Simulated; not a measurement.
Si: nudged elastic band (part 3 of 3)

Continued. System: Si (defect cell, 33 atoms in the cell). Method: DFT PBE, scalar-relativistic, plane waves, PAW, no spin polarisation; cutoff 420 eV, 2×2×2 k-mesh, Gaussian smearing of 0.02 eV. The structure derives from a Materials Project entry. It belongs to a series of runs on one base structure; here: climbing-image band for the jump of Si by 3.21 A.

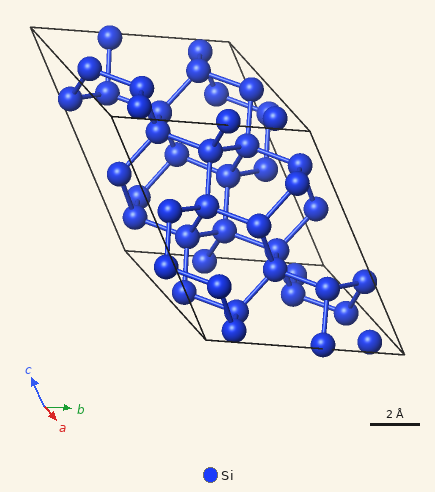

Figure 1. The starting structure (ball-and-stick view of the cell of the calculation, seen at an oblique angle).

## The last band as extended XYZ (Å, eV, eV/Å)
```
33
Lattice="-5.7769 3.3353 6.3650 5.7769 -3.3353 6.3650 3.8513 6.6706 -6.3650" Properties=species:S:1:pos:R:3:forces:R:3 image=0 energy=-20977.98931
Si   -0.0021    2.2204    0.3880    0.0050   0.0014   0.0020
Si   -0.0052    2.2252    6.7725   -0.0015   0.0011   0.0013
Si    3.9085    2.2521    0.4102   -0.0009  -0.0032   0.0069
Si    3.8552    2.1598    6.7752    0.0023   0.0023   0.0069
Si    1.9216    5.5626    0.4074   -0.0017   0.0008   0.0013
Si    1.9273    5.5622    6.7530    0.0015  -0.0057   0.0020
Si   -3.8355    2.2144    6.7444   -0.0179   0.0105  -0.0039
Si    5.7103    5.5973    0.4278    0.0004  -0.0002   0.0049
Si    1.9097    1.1225    3.5804   -0.0007   0.0010  -0.0006
Si    1.9838    1.1246    9.9327   -0.0059   0.0121   0.0028
Si    5.7883    1.1001    3.5865   -0.0023  -0.0025   0.0011
Si    0.0158    4.4431    3.5865    0.0011   0.0032   0.0010
Si    3.8693    4.3903    3.5676   -0.0138  -0.0012   0.0029
Si    3.8341    4.4555   -2.7846   -0.0012   0.0000  -0.0007
Si    1.8615    7.8194    3.5723   -0.0132   0.0076   0.0105
Si   -1.9130    1.1045    3.5859    0.0018  -0.0011  -0.0043
Si   -0.0049    2.2248    2.7757   -0.0008  -0.0059  -0.0029
Si   -0.0015    2.2192    9.1598    0.0108   0.0047   0.0003
Si    3.8565    2.1624    2.7742   -0.0004   0.0033  -0.0063
Si   -1.8701    5.5850    2.7742   -0.0031  -0.0013  -0.0064
Si    1.9287    5.5623    2.7948    0.0014  -0.0117   0.0003
Si    1.9221    5.5625   -3.5893    0.0047   0.0036  -0.0029
Si    1.8622   -1.0751    2.7551    0.0022  -0.0012   0.0026
Si    5.7917    5.5503    2.8036    0.0077  -0.0042  -0.0043
Si    1.9087    1.1232    5.9661   -0.0031  -0.0009  -0.0002
Si    1.9859    1.1283   -0.3846    0.0029  -0.0147   0.0072
Si    0.0108    4.4361   -0.4048    0.0008  -0.0019  -0.0014
Si    0.0149    4.4432    5.9602    0.0023   0.0003  -0.0012
Si    3.8671    4.3866    5.9805    0.0139   0.0048   0.0072
Si    3.8329    4.4561   -0.3989   -0.0008   0.0031  -0.0002
Si    7.6345    4.4863   -0.3879   -0.0091   0.0058  -0.0128
Si   -1.9132    1.1046    5.9628    0.0098  -0.0057  -0.0068
Si   -0.0143    0.0082   -1.5776    0.0078  -0.0043  -0.0060
33
Lattice="-5.7769 3.3353 6.3650 5.7769 -3.3353 6.3650 3.8513 6.6706 -6.3650" Properties=species:S:1:pos:R:3:forces:R:3 image=1 energy=-20977.83174
Si   -0.0043    2.2226    0.3886    0.0003  -0.0032  -0.0028
Si    0.0027    2.2165    6.7664   -0.0052  -0.0158   0.0005
Si    3.8556    2.2116    0.3914   -0.0016  -0.0089  -0.0187
Si    3.8638    2.2258    6.7564    0.0069   0.0059  -0.0187
Si    1.9331    5.5600    0.4014    0.0111   0.0124   0.0005
Si    1.9243    5.5631    6.7536    0.0029   0.0014  -0.0028
Si   -3.8634    2.2305    6.7261   -0.0062   0.0036  -0.0101
Si    5.7682    5.5639    0.4200   -0.0113   0.0065  -0.0036
Si    1.8976    1.1241    3.6109   -0.0197   0.0105  -0.0113
Si    2.0848    1.1683    9.9265    0.0443   0.0005  -0.0695
Si    5.7949    1.1119    3.6166    0.0077  -0.0413  -0.0126
Si    0.0089    4.4314    3.6166    0.0396   0.0139  -0.0126
Si    3.8819    4.2810    3.5615    0.0218  -0.0387  -0.0695
Si    3.8266    4.4652   -2.7542   -0.0189   0.0118  -0.0113
Si    1.7678    7.8735    3.5722   -0.0492   0.0283  -0.0387
Si   -1.8970    1.0952    3.6201   -0.0254   0.0147  -0.0300
Si   -0.0089    2.2316    2.7771   -0.0053   0.0034  -0.0076
Si   -0.0072    2.2442    9.1344    0.0120  -0.0875   0.0216
Si    3.8463    2.0898    2.7461   -0.0042  -0.0490  -0.0189
Si   -1.8123    5.6300    2.7461    0.0404   0.0282  -0.0189
Si    1.9041    5.5548    2.7694    0.0818   0.0334   0.0216
Si    1.9142    5.5625   -3.5879   -0.0056   0.0029  -0.0076
Si    1.8023   -1.0406    2.7257   -0.0365   0.0211  -0.0193
Si    5.8176    5.5354    2.7836   -0.0629   0.0364   0.0177
Si    1.9330    1.1085    5.9982    0.0044  -0.0033  -0.0139
Si    1.9292    1.1167   -0.4142   -0.0010  -0.0068  -0.0433
Si    0.0050    4.4467   -0.3768    0.0027   0.0012  -0.0058
Si    0.0029    4.4430    5.9882    0.0003  -0.0029  -0.0057
Si    3.8488    4.4415    5.9508    0.0054   0.0042  -0.0433
Si    3.8578    4.4423   -0.3668    0.0051  -0.0022  -0.0139
Si    7.6914    4.4535   -0.4010   -0.0026   0.0015  -0.0222
Si   -1.9211    1.1092    5.9937   -0.0033   0.0019  -0.0258
Si   -0.0173    0.0100   -2.3769   -0.0277   0.0160   0.4965
33
Lattice="-5.7769 3.3353 6.3650 5.7769 -3.3353 6.3650 3.8513 6.6706 -6.3650" Properties=species:S:1:pos:R:3:forces:R:3 image=2 energy=-20977.59381
Si   -0.0048    2.2241    0.3769   -0.0021  -0.0019   0.0041
Si    0.0068    2.2402    6.7469   -0.0006   0.0020   0.0011
Si    3.8570    2.2224    0.4010    0.0012  -0.0010   0.0036
Si    3.8551    2.2192    6.7661    0.0015  -0.0005   0.0036
Si    1.9146    5.5446    0.3819   -0.0021  -0.0005   0.0011
Si    1.9227    5.5627    6.7420    0.0006   0.0028   0.0042
Si   -3.8639    2.2308    6.7305   -0.0026   0.0015   0.0047
Si    5.7838    5.5548    0.4081    0.0016  -0.0009   0.0032
Si    1.9157    1.1169    3.6014   -0.0022   0.0017  -0.0013
Si    2.0208    1.1632   10.0087    0.0021   0.0019   0.0018
Si    5.7826    1.1694    3.6090    0.0023   0.0002  -0.0008
Si   -0.0470    4.4134    3.6090    0.0009  -0.0021  -0.0008
Si    3.8543    4.3389    3.6437   -0.0006  -0.0028   0.0018
Si    3.8419    4.4531   -2.7636   -0.0025   0.0011  -0.0013
Si    1.8278    7.8389    3.6123   -0.0028   0.0016   0.0012
Si   -1.8445    1.0649    3.6283    0.0004  -0.0002  -0.0041
Si    0.0094    2.2175    2.7636    0.0025  -0.0011   0.0013
Si   -0.0030    2.3317    9.0864    0.0006   0.0028  -0.0018
Si    3.8456    2.1659    2.7560   -0.0023  -0.0002   0.0008
Si   -1.8786    5.5926    2.7560   -0.0009   0.0021   0.0008
Si    1.8305    5.5074    2.7213   -0.0021  -0.0019  -0.0018
Si    1.9356    5.5537   -3.6014    0.0022  -0.0017   0.0013
Si    1.8445   -1.0649    2.7367   -0.0004   0.0002   0.0041
Si    5.8747    5.5024    2.7527    0.0028  -0.0016  -0.0012
Si    1.9286    1.1079    5.9881   -0.0006  -0.0028  -0.0042
Si    1.9367    1.1260   -0.3818    0.0021   0.0005  -0.0011
Si   -0.0057    4.4482   -0.4010   -0.0012   0.0010  -0.0036
Si   -0.0038    4.4514    5.9640   -0.0015   0.0005  -0.0036
Si    3.8444    4.4304    5.9832    0.0006  -0.0020  -0.0011
Si    3.8561    4.4465   -0.3769    0.0021   0.0019  -0.0042
Si    7.6956    4.4511   -0.4081   -0.0016   0.0009  -0.0032
Si   -1.9131    1.1045    5.9995    0.0026  -0.0015  -0.0047
Si    0.0000    0.0000   -3.1825    0.0000   0.0000   0.0000
33
Lattice="-5.7769 3.3353 6.3650 5.7769 -3.3353 6.3650 3.8513 6.6706 -6.3650" Properties=species:S:1:pos:R:3:forces:R:3 image=3 energy=-20977.83174
Si   -0.0065    2.2283    0.3668   -0.0051   0.0022   0.0139
Si    0.0025    2.2291    6.7793   -0.0054  -0.0042   0.0433
Si    3.8463    2.2240    0.3768   -0.0027  -0.0012   0.0058
Si    3.8484    2.2276    6.7418   -0.0003   0.0029   0.0057
Si    1.9221    5.5539    0.4142    0.0010   0.0068   0.0433
Si    1.9183    5.5621    6.7318   -0.0044   0.0033   0.0139
Si   -3.8558    2.2261    6.7364    0.0033  -0.0019   0.0258
Si    5.7881    5.5524    0.4010    0.0026  -0.0015   0.0222
Si    1.9371    1.1081    3.5879    0.0056  -0.0029   0.0076
Si    1.9472    1.1158    9.9607   -0.0818  -0.0334  -0.0216
Si    5.7819    1.2455    3.6189    0.0042   0.0490   0.0189
Si   -0.1134    4.3759    3.6189   -0.0404  -0.0282   0.0189
Si    3.8585    4.4264    3.5957   -0.0120   0.0875  -0.0216
Si    3.8602    4.4390   -2.7771    0.0053  -0.0034   0.0076
Si    1.8849    7.8059    3.5814    0.0629  -0.0364  -0.0177
Si   -1.8023    1.0406    3.6393    0.0365  -0.0211   0.0193
Si    0.0247    2.2054    2.7542    0.0189  -0.0118   0.0113
Si   -0.0306    2.3896    9.1686   -0.0218   0.0387   0.0695
Si    3.8333    2.2234    2.7485   -0.0077   0.0413   0.0126
Si   -1.9345    5.5745    2.7485   -0.0396  -0.0139   0.0126
Si    1.7665    5.5023    2.8036   -0.0443  -0.0005   0.0695
Si    1.9537    5.5465   -3.6109    0.0197  -0.0105   0.0113
Si    1.8970   -1.0952    2.7449    0.0254  -0.0147   0.0300
Si    5.9348    5.4677    2.7929    0.0492  -0.0283   0.0387
Si    1.9270    1.1075    5.9764   -0.0029  -0.0014   0.0028
Si    1.9182    1.1106   -0.4014   -0.0111  -0.0124  -0.0005
Si   -0.0043    4.4590   -0.3914    0.0016   0.0089   0.0187
Si   -0.0125    4.4448    5.9736   -0.0069  -0.0059   0.0187
Si    3.8486    4.4541    5.9636    0.0052   0.0158  -0.0005
Si    3.8556    4.4481   -0.3886   -0.0003   0.0032   0.0028
Si    7.7113    4.4421   -0.4200    0.0113  -0.0065   0.0036
Si   -1.9136    1.1048    6.0039    0.0062  -0.0036   0.0101
Si    0.0173   -0.0100   -3.9881    0.0277  -0.0160  -0.4965
33
Lattice="-5.7769 3.3353 6.3650 5.7769 -3.3353 6.3650 3.8513 6.6706 -6.3650" Properties=species:S:1:pos:R:3:forces:R:3 image=4 energy=-20977.98931
Si    0.0184    2.2146    0.3989    0.0008  -0.0031   0.0002
Si   -0.0158    2.2840    6.7496   -0.0139  -0.0048  -0.0072
Si    3.8405    2.2345    0.4048   -0.0008   0.0019   0.0014
Si    3.8364    2.2275    6.7699   -0.0023  -0.0003   0.0012
Si    1.8654    5.5423    0.3846   -0.0029   0.0147  -0.0072
Si    1.9426    5.5474    6.7639    0.0031   0.0009   0.0002
Si   -3.8637    2.2307    6.7672   -0.0098   0.0057   0.0068
Si    5.8450    5.5196    0.3879    0.0091  -0.0058   0.0128
Si    1.9292    1.1081    3.5893   -0.0047  -0.0036   0.0029
Si    1.9226    1.1083    9.9353   -0.0014   0.0117  -0.0003
Si    5.7717    1.1729    3.5908    0.0004  -0.0033   0.0063
Si   -0.0555    4.4210    3.5908    0.0031   0.0013   0.0064
Si    3.8528    4.4514    3.5702   -0.0108  -0.0047  -0.0003
Si    3.8561    4.4458   -2.7757    0.0008   0.0059   0.0029
Si    1.9109    7.7909    3.5614   -0.0077   0.0042   0.0043
Si   -1.8622    1.0751    3.6099   -0.0022   0.0012  -0.0026
Si    0.0172    2.2151    2.7846    0.0012   0.0000   0.0007
Si   -0.0180    2.2803    9.1624    0.0138   0.0012  -0.0029
Si    3.8399    2.2352    2.7785    0.0023   0.0025  -0.0011
Si   -1.9415    5.5629    2.7785   -0.0011  -0.0032  -0.0010
Si    1.8675    5.5460    2.7974    0.0059  -0.0121  -0.0028
Si    1.9415    5.5481   -3.5804    0.0007  -0.0010   0.0006
Si    1.9130   -1.1045    2.7792   -0.0018   0.0011   0.0043
Si    5.8411    5.5218    2.7927    0.0132  -0.0076  -0.0105
Si    1.9240    1.1084    5.9771   -0.0015   0.0057  -0.0020
Si    1.9297    1.1081   -0.4074    0.0017  -0.0008  -0.0013
Si   -0.0572    4.4185   -0.4102    0.0009   0.0032  -0.0069
Si   -0.0039    4.5109    5.9549   -0.0023  -0.0023  -0.0069
Si    3.8565    4.4455    5.9576    0.0015  -0.0011  -0.0013
Si    3.8534    4.4502   -0.3880   -0.0050  -0.0014  -0.0020
Si    7.7692    4.4086   -0.4278   -0.0004   0.0002  -0.0049
Si   -1.9414    1.1209    5.9857    0.0179  -0.0105   0.0039
Si    0.0143   -0.0082   -4.7874   -0.0078   0.0043   0.0060
```

Run time: a run of the PBE path search behind this (33 atoms in its input) took 2.2 min on 4 threads of Arm Neoverse V2, with a peak memory of 2.3 GiB. The command was `dft run input.yaml --threads 4 --pin off --max-ram 8192MiB --backend cpu --events-out ev --progress --plain --runs-dir out`. The host was shared, and the program was a development build.
